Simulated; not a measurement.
Given this structure:

```
C
1.0
     2.50225    0.00000    0.00000
    -1.25112    2.16701    0.00000
     0.00000    0.00000   22.48695
C
4
Direct
  0.00000 0.00000 0.57116
  0.00000 0.00000 0.42884
  0.33333 0.66667 0.42882
  0.66667 0.33333 0.57118
```

What does this file describe?

The element is carbon. The cell holds four atoms. C sits among three C in a trigonal planar arrangement at 1.44 Å. The bonds build C layers parallel to (001).

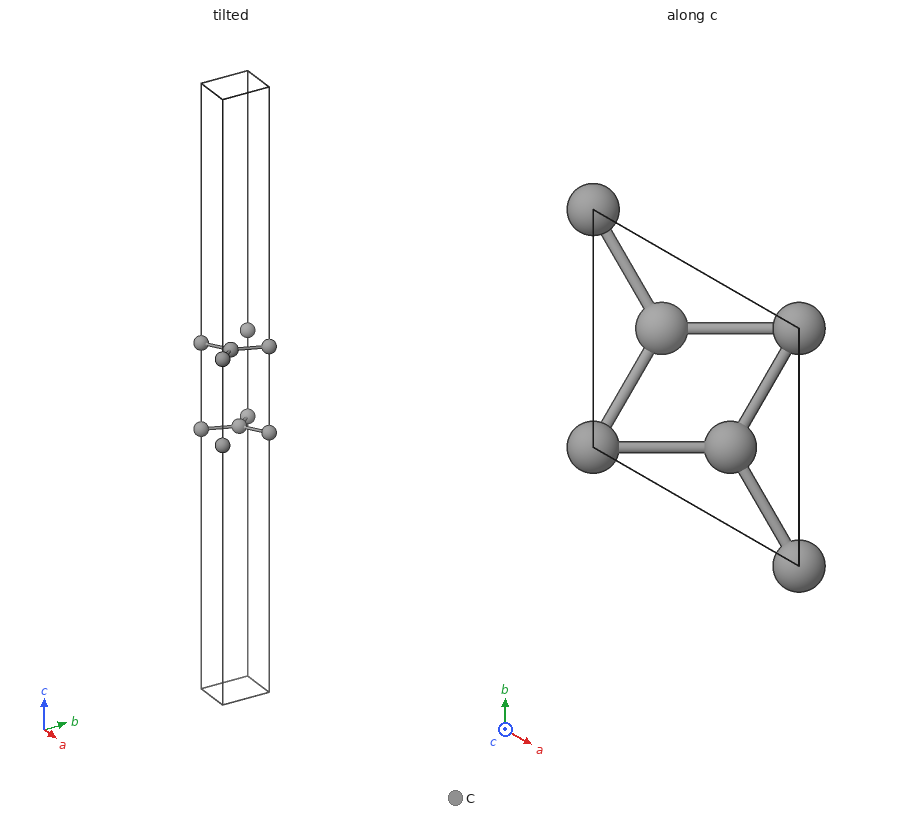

Shown here is a ball-and-stick view of the crystal, taken slightly off an axis and along the c axis. The simulation cell is outlined; an atom on or near a face, edge or corner is repeated at each equivalent position. Colours: carbon grey.

Origin of the cell: a structure listed in the Materials Project. The cell was then strained or its atoms displaced on purpose. It was set up as input for a calculation with the program.

Time and hardware: the PBE+D3(BJ) cell relaxation behind this (4 atoms in its input) was stopped at its time limit after 3.2 min of wall time on one thread of Arm Neoverse V2, with a peak memory of 1.1 GiB. The host was shared, and the program was a development build.
